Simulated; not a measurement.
**Nudged elastic band, with input and output: NaTi8Al24 (part 4 of 4)**

The same run, continued: NaTi8Al24 (slab, 33 atoms in the cell); DFT PBE, scalar-relativistic, plane waves, PAW, no spin polarisation; cutoff 420 eV, 4×4×1 k-mesh, Gaussian smearing of 0.1 eV. The structure derives from an entry of the Crystallography Open Database. The input holds or restrains some coordinates. It belongs to a series of runs on one base structure; here: climbing-image band for a hop of Na.

The last band as extended XYZ, continued:
```
33
Lattice="7.8665 0.0000 0.0000 0.0000 8.0155 0.0000 0.0000 0.0000 25.0747" Properties=species:S:1:pos:R:3:forces:R:3 image=3 energy=-34384.36124
Al    1.9666    0.0000    8.5000    0.0049   0.0000  -0.1297
Al    1.9666    4.0077    8.5000    0.0023   0.0000  -0.1238
Al    5.8999    0.0000    8.5000   -0.0049   0.0000  -0.1294
Al    5.8999    4.0077    8.5000   -0.0023   0.0000  -0.1237
Al    3.9333    2.0039    8.5000    0.0000  -0.0144  -0.1090
Al    3.9333    6.0116    8.5000    0.0000   0.0144  -0.1089
Al    0.0000    2.0039    8.5000    0.0000  -0.0194  -0.1155
Al    0.0000    6.0116    8.5000    0.0000   0.0194  -0.1155
Ti    3.9333    0.0000   10.3956    0.0002  -0.0001   0.3606
Ti    3.9333    4.0077   10.3956    0.0005   0.0000   0.2943
Ti    0.0000    0.0000   10.3956   -0.0003  -0.0001   0.3007
Ti    0.0000    4.0077   10.3956   -0.0004  -0.0001   0.2990
Al    5.8999    2.0039   10.6007    0.0182  -0.0655  -0.0386
Al    5.8999    6.0116   10.6007    0.0182   0.0655  -0.0385
Al    1.9666    2.0039   10.6007   -0.0181  -0.0670  -0.0405
Al    1.9666    6.0116   10.6007   -0.0181   0.0669  -0.0404
Al    3.9333    2.0084   12.4980    0.0008  -0.0273  -0.0058
Al    3.9333    6.0070   12.4980    0.0008   0.0272  -0.0057
Al    0.0000    1.9967   12.5068   -0.0007   0.0021  -0.0072
Al    0.0000    6.0188   12.5068   -0.0007  -0.0021  -0.0072
Ti    5.9074    0.0000   12.7009   -0.0263   0.0000  -0.0429
Ti    5.9309    4.0077   12.6384    0.0075   0.0000  -0.0034
Ti    1.9591    0.0000   12.7009    0.0267   0.0003  -0.0452
Ti    1.9358    4.0077   12.6363   -0.0078   0.0002   0.0141
Al    3.9333    0.0000   14.5981   -0.0001   0.0000  -0.0301
Al    3.9332    4.0077   14.4723   -0.0019  -0.0003   0.0032
Al    0.0000    0.0000   14.6275    0.0002   0.0000  -0.0091
Al    0.0001    4.0077   14.6309    0.0017   0.0000   0.0048
Al    5.9100    2.0292   14.6277   -0.0001   0.0011  -0.0067
Al    5.9100    5.9863   14.6277   -0.0001  -0.0011  -0.0067
Al    1.9565    2.0293   14.6267    0.0001   0.0022  -0.0042
Al    1.9565    5.9862   14.6267    0.0000  -0.0023  -0.0042
Na    3.9332    4.0089   17.2957   -0.0002   0.0003   0.0152
33
Lattice="7.8665 0.0000 0.0000 0.0000 8.0155 0.0000 0.0000 0.0000 25.0747" Properties=species:S:1:pos:R:3:forces:R:3 image=4 energy=-34384.40867
Al    1.9666    0.0000    8.5000    0.0047   0.0000  -0.1294
Al    1.9666    4.0077    8.5000    0.0031   0.0000  -0.1239
Al    5.8999    0.0000    8.5000   -0.0036   0.0000  -0.1305
Al    5.8999    4.0077    8.5000   -0.0015   0.0000  -0.1238
Al    3.9333    2.0039    8.5000    0.0032  -0.0135  -0.1103
Al    3.9333    6.0116    8.5000    0.0032   0.0135  -0.1103
Al    0.0000    2.0039    8.5000   -0.0025  -0.0186  -0.1159
Al    0.0000    6.0116    8.5000   -0.0024   0.0186  -0.1159
Ti    3.9333    0.0000   10.3956   -0.0113   0.0000   0.3584
Ti    3.9333    4.0077   10.3956   -0.0129   0.0000   0.2920
Ti    0.0000    0.0000   10.3956   -0.0074   0.0000   0.3063
Ti    0.0000    4.0077   10.3956   -0.0096   0.0000   0.2988
Al    5.8999    2.0039   10.6007   -0.0004  -0.0643  -0.0505
Al    5.8999    6.0116   10.6007   -0.0004   0.0643  -0.0504
Al    1.9666    2.0039   10.6007   -0.0326  -0.0574  -0.0305
Al    1.9666    6.0116   10.6007   -0.0326   0.0573  -0.0305
Al    3.9296    2.0092   12.4985   -0.0012  -0.0189  -0.0043
Al    3.9296    6.0063   12.4985   -0.0012   0.0189  -0.0043
Al   -0.0077    1.9987   12.5068   -0.0026   0.0035  -0.0066
Al   -0.0077    6.0168   12.5068   -0.0027  -0.0035  -0.0066
Ti    5.8986    0.0000   12.6978   -0.0171   0.0000  -0.0390
Ti    5.9200    4.0077   12.6294    0.0003   0.0000  -0.0029
Ti    1.9528    0.0000   12.6961    0.0302   0.0002  -0.0293
Ti    1.9280    4.0077   12.6496   -0.0051   0.0002  -0.0041
Al    3.9273    0.0000   14.5956   -0.0018   0.0000  -0.0243
Al    3.9113    4.0077   14.4866   -0.0073  -0.0001   0.0046
Al   -0.0125    0.0000   14.6190   -0.0035   0.0000  -0.0029
Al   -0.0198    4.0077   14.6374   -0.0042   0.0000   0.0022
Al    5.8946    2.0303   14.6367   -0.0034   0.0025  -0.0016
Al    5.8946    5.9852   14.6367   -0.0034  -0.0025  -0.0015
Al    1.9434    2.0234   14.6116   -0.0042   0.0011  -0.0065
Al    1.9434    5.9921   14.6116   -0.0042  -0.0012  -0.0064
Na    4.5964    4.0086   17.2476    0.1343   0.0001   0.0000
33
Lattice="7.8665 0.0000 0.0000 0.0000 8.0155 0.0000 0.0000 0.0000 25.0747" Properties=species:S:1:pos:R:3:forces:R:3 image=5 energy=-34384.51979
Al    1.9666    0.0000    8.5000    0.0029   0.0000  -0.1288
Al    1.9666    4.0077    8.5000    0.0026   0.0000  -0.1227
Al    5.8999    0.0000    8.5000   -0.0017   0.0000  -0.1328
Al    5.8999    4.0077    8.5000   -0.0009   0.0000  -0.1242
Al    3.9333    2.0039    8.5000    0.0056  -0.0123  -0.1139
Al    3.9333    6.0116    8.5000    0.0056   0.0123  -0.1138
Al    0.0000    2.0039    8.5000   -0.0043  -0.0168  -0.1166
Al    0.0000    6.0116    8.5000   -0.0042   0.0168  -0.1166
Ti    3.9333    0.0000   10.3956   -0.0217   0.0000   0.3492
Ti    3.9333    4.0077   10.3956   -0.0202   0.0000   0.2825
Ti    0.0000    0.0000   10.3956   -0.0074   0.0000   0.3205
Ti    0.0000    4.0077   10.3956   -0.0129   0.0000   0.2931
Al    5.8999    2.0039   10.6007   -0.0147  -0.0556  -0.0652
Al    5.8999    6.0116   10.6007   -0.0147   0.0556  -0.0652
Al    1.9666    2.0039   10.6007   -0.0356  -0.0425  -0.0227
Al    1.9666    6.0116   10.6007   -0.0356   0.0424  -0.0227
Al    3.9268    2.0109   12.4996   -0.0030  -0.0045  -0.0016
Al    3.9268    6.0046   12.4996   -0.0030   0.0045  -0.0016
Al   -0.0118    2.0044   12.5060    0.0005   0.0041  -0.0035
Al   -0.0118    6.0111   12.5060    0.0005  -0.0041  -0.0035
Ti    5.8916    0.0000   12.6879   -0.0047   0.0000  -0.0148
Ti    5.9064    4.0077   12.6232   -0.0029   0.0000   0.0042
Ti    1.9531    0.0000   12.6885    0.0179   0.0001  -0.0156
Ti    1.9309    4.0077   12.6646    0.0001   0.0001  -0.0214
Al    3.9236    0.0000   14.5914   -0.0009   0.0000  -0.0115
Al    3.9020    4.0077   14.5307    0.0015   0.0000   0.0186
Al   -0.0179    0.0000   14.6005   -0.0042   0.0000   0.0022
Al   -0.0318    4.0078   14.6439   -0.0065   0.0000   0.0003
Al    5.8853    2.0225   14.6289    0.0012  -0.0011  -0.0048
Al    5.8853    5.9931   14.6288    0.0012   0.0011  -0.0048
Al    1.9420    2.0183   14.6009   -0.0041  -0.0005  -0.0077
Al    1.9420    5.9972   14.6009   -0.0041   0.0005  -0.0077
Na    5.2510    4.0082   17.1334    0.1677  -0.0001  -0.0269
33
Lattice="7.8665 0.0000 0.0000 0.0000 8.0155 0.0000 0.0000 0.0000 25.0747" Properties=species:S:1:pos:R:3:forces:R:3 image=6 energy=-34384.58732
Al    1.9666    0.0000    8.5000    0.0000   0.0000  -0.1293
Al    1.9666    4.0077    8.5000    0.0000   0.0000  -0.1219
Al    5.8999    0.0000    8.5000    0.0000   0.0000  -0.1349
Al    5.8999    4.0077    8.5000    0.0000   0.0000  -0.1238
Al    3.9333    2.0039    8.5000    0.0056  -0.0134  -0.1180
Al    3.9333    6.0116    8.5000    0.0056   0.0134  -0.1180
Al    0.0000    2.0039    8.5000   -0.0056  -0.0134  -0.1179
Al    0.0000    6.0116    8.5000   -0.0056   0.0134  -0.1179
Ti    3.9333    0.0000   10.3956   -0.0113   0.0000   0.3235
Ti    3.9333    4.0077   10.3956   -0.0040   0.0000   0.2672
Ti    0.0000    0.0000   10.3956    0.0113   0.0000   0.3236
Ti    0.0000    4.0077   10.3956    0.0040   0.0000   0.2672
Al    5.8999    2.0039   10.6007    0.0000  -0.0471  -0.0803
Al    5.8999    6.0116   10.6007    0.0000   0.0471  -0.0802
Al    1.9666    2.0039   10.6007    0.0000  -0.0325  -0.0345
Al    1.9666    6.0116   10.6007    0.0000   0.0325  -0.0345
Al    3.9348    2.0102   12.5008   -0.0003   0.0001  -0.0008
Al    3.9348    6.0053   12.5008   -0.0003  -0.0001  -0.0008
Al   -0.0015    2.0102   12.5008    0.0003   0.0002  -0.0008
Al   -0.0015    6.0053   12.5008    0.0003  -0.0002  -0.0008
Ti    5.8999    0.0000   12.6785    0.0000   0.0000  -0.0037
Ti    5.8999    4.0077   12.6199    0.0001   0.0000   0.0107
Ti    1.9666    0.0000   12.6777    0.0000   0.0000   0.0183
Ti    1.9667    4.0077   12.6673   -0.0001   0.0000  -0.0054
Al    3.9360    0.0000   14.5890   -0.0008   0.0000  -0.0111
Al    3.9323    4.0077   14.5980    0.0053   0.0000   0.0071
Al   -0.0028    0.0000   14.5890    0.0008   0.0000  -0.0110
Al    0.0010    4.0077   14.5979   -0.0050   0.0000   0.0068
Al    5.8999    2.0116   14.6092    0.0001   0.0107   0.0088
Al    5.8999    6.0039   14.6092    0.0001  -0.0106   0.0087
Al    1.9667    2.0147   14.5935    0.0000   0.0015  -0.0039
Al    1.9667    6.0008   14.5935    0.0000  -0.0015  -0.0039
Na    5.9009    4.0082   17.0367   -0.0004  -0.0002   0.0116
```

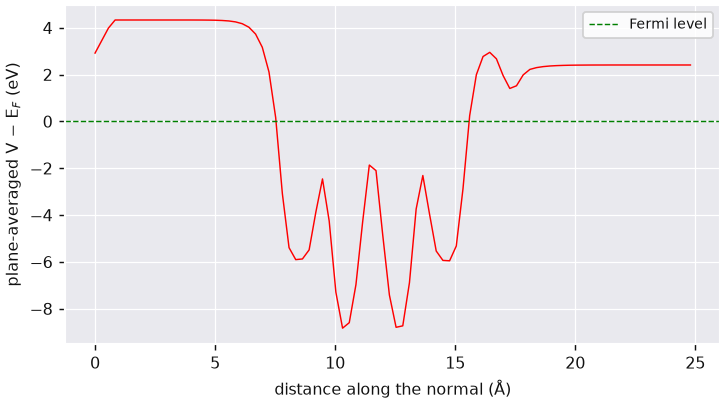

Figure 1. Plane average of the electrostatic potential energy of an electron across the cell, from the Fermi level. The vacuum level lies 2.41 eV above the Fermi level on the upper side and 4.33 eV on the lower.

This output came from the following input.

Input:
```yaml
crystal:
  lattice:
    - [7.8665414432, 0.0, 0.0]
    - [0.0, 8.0154941126, 0.0]
    - [0.0, 0.0, 25.0747359983]
  atoms:
    - { symbol: Al, position: [0.25, 0.0, 0.3389866198] }
    - { symbol: Al, position: [0.25, 0.5, 0.3389866198] }
    - { symbol: Al, position: [0.75, 0.0, 0.3389866198] }
    - { symbol: Al, position: [0.75, 0.5, 0.3389866198] }
    - { symbol: Al, position: [0.5, 0.25, 0.3389866198] }
    - { symbol: Al, position: [0.5, 0.75, 0.3389866198] }
    - { symbol: Al, position: [0.0, 0.25, 0.3389866198] }
    - { symbol: Al, position: [0.0, 0.75, 0.3389866198] }
    - { symbol: Ti, position: [0.5, 0.0, 0.4145827908] }
    - { symbol: Ti, position: [0.5, 0.5, 0.4145827908] }
    - { symbol: Ti, position: [0.0, 0.0, 0.4145827908] }
    - { symbol: Ti, position: [0.0, 0.5, 0.4145827908] }
    - { symbol: Al, position: [0.75, 0.25, 0.4227658129] }
    - { symbol: Al, position: [0.75, 0.75, 0.4227658129] }
    - { symbol: Al, position: [0.25, 0.25, 0.4227658129] }
    - { symbol: Al, position: [0.25, 0.75, 0.4227658129] }
    - { symbol: Al, position: [0.4997958153, 0.2508594255, 0.4985448371] }
    - { symbol: Al, position: [0.4997989929, 0.749158347, 0.4985431444] }
    - { symbol: Al, position: [0.0002105322, 0.2508564031, 0.4985452102] }
    - { symbol: Al, position: [0.0002098149, 0.7491554722, 0.4985442438] }
    - { symbol: Ti, position: [0.7500121254, 5.0609e-06, 0.5057103639] }
    - { symbol: Ti, position: [0.7500108277, 0.5000038219, 0.505197411] }
    - { symbol: Ti, position: [0.2499998315, 1.15364e-05, 0.5056487715] }
    - { symbol: Ti, position: [0.2499982775, 0.5000075841, 0.5033684744] }
    - { symbol: Al, position: [0.4995901479, 1.53217e-05, 0.5817347686] }
    - { symbol: Al, position: [0.5000597429, 0.5000154657, 0.582316237] }
    - { symbol: Al, position: [0.0004217597, 1.34249e-05, 0.5817396587] }
    - { symbol: Al, position: [-2.90784e-05, 0.5000142172, 0.5823285382] }
    - { symbol: Al, position: [0.7500164272, 0.2514822058, 0.5819783193] }
    - { symbol: Al, position: [0.7500166553, 0.7485371751, 0.581979385] }
    - { symbol: Al, position: [0.2500089996, 0.2512364344, 0.5827790984] }
    - { symbol: Al, position: [0.2500109237, 0.7488006101, 0.5827756375] }
    - { symbol: Na, position: [0.2501684587, 0.5000841923, 0.6798850641] }
basis:
  ecutwfc: 420
kpoints:
  mp_grid: { grid: [4, 4, 1] }
hamiltonian:
  xc: pbe
scf:
  occupations: { method: gaussian, width: 0.1 }
output:
  forces: true
efield:
  axis: 3
  dipole_correction: true
  ramp_width: 0.04
neb:
  images: 5
  f_tol: 0.05
  max_iterations: 50
  order_check: false
  constraints: [{ sites: [0, 1, 2, 3, 4, 5, 6, 7, 8, 9, 10, 11, 12, 13, 14, 15] }]
  final_atoms:
    - { symbol: Al, position: [0.25, 0.0, 0.3389866198] }
    - { symbol: Al, position: [0.25, 0.5, 0.3389866198] }
    - { symbol: Al, position: [0.75, 0.0, 0.3389866198] }
    - { symbol: Al, position: [0.75, 0.5, 0.3389866198] }
    - { symbol: Al, position: [0.5, 0.25, 0.3389866198] }
    - { symbol: Al, position: [0.5, 0.75, 0.3389866198] }
    - { symbol: Al, position: [0.0, 0.25, 0.3389866198] }
    - { symbol: Al, position: [0.0, 0.75, 0.3389866198] }
    - { symbol: Ti, position: [0.5, 0.0, 0.4145827908] }
    - { symbol: Ti, position: [0.5, 0.5, 0.4145827908] }
    - { symbol: Ti, position: [0.0, 0.0, 0.4145827908] }
    - { symbol: Ti, position: [0.0, 0.5, 0.4145827908] }
    - { symbol: Al, position: [0.75, 0.25, 0.4227658129] }
    - { symbol: Al, position: [0.75, 0.75, 0.4227658129] }
    - { symbol: Al, position: [0.25, 0.25, 0.4227658129] }
    - { symbol: Al, position: [0.25, 0.75, 0.4227658129] }
    - { symbol: Al, position: [0.5001916602, 0.2507909888, 0.4985412539] }
    - { symbol: Al, position: [0.5001920819, 0.7492093093, 0.4985411687] }
    - { symbol: Al, position: [-0.0001917195, 0.2507924073, 0.4985411624] }
    - { symbol: Al, position: [-0.000192148, 0.749207889, 0.4985410728] }
    - { symbol: Ti, position: [0.7500000679, 1.6486e-06, 0.5056302431] }
    - { symbol: Ti, position: [0.7499964037, 0.4999989174, 0.5032904692] }
    - { symbol: Ti, position: [0.2499999448, 1.12e-08, 0.5055984547] }
    - { symbol: Ti, position: [0.2500042843, 0.5000000651, 0.505182086] }
    - { symbol: Al, position: [0.5003490321, 1.6777e-06, 0.5818203238] }
    - { symbol: Al, position: [0.4998760252, 0.4999987218, 0.5821799115] }
    - { symbol: Al, position: [-0.0003497296, 1.6717e-06, 0.5818188381] }
    - { symbol: Al, position: [0.0001275214, 0.4999987141, 0.5821751163] }
    - { symbol: Al, position: [0.7499969171, 0.2509649305, 0.5826271327] }
    - { symbol: Al, position: [0.7499969097, 0.7490378217, 0.5826246141] }
    - { symbol: Al, position: [0.2500031039, 0.2513463743, 0.5819995494] }
    - { symbol: Al, position: [0.2500030949, 0.748653488, 0.5819991473] }
    - { symbol: Na, position: [0.7501210566, 0.5000617385, 0.6794373697] }
```

Launch command:
```bash
dft run input.yaml --threads 4 --pin off --max-ram 10240MiB --backend cpu --events-out ev --progress --plain --runs-dir out
```

Results in brief:

| quantity | value |
| --- | --- |
| outcome | converged under the restraints of the input |
| highest image above the start | 0.226 eV |
| highest image above the end | 0.226 eV |
| electrons treated | 177 |
| hardware | 4 threads of AMD EPYC (Zen 5), 16 GiB of memory available, shared host |
| wall time | 4.9 min (CPU time 19 min) |
| peak memory | 7.6 GiB |

The order of the saddle point was not checked.
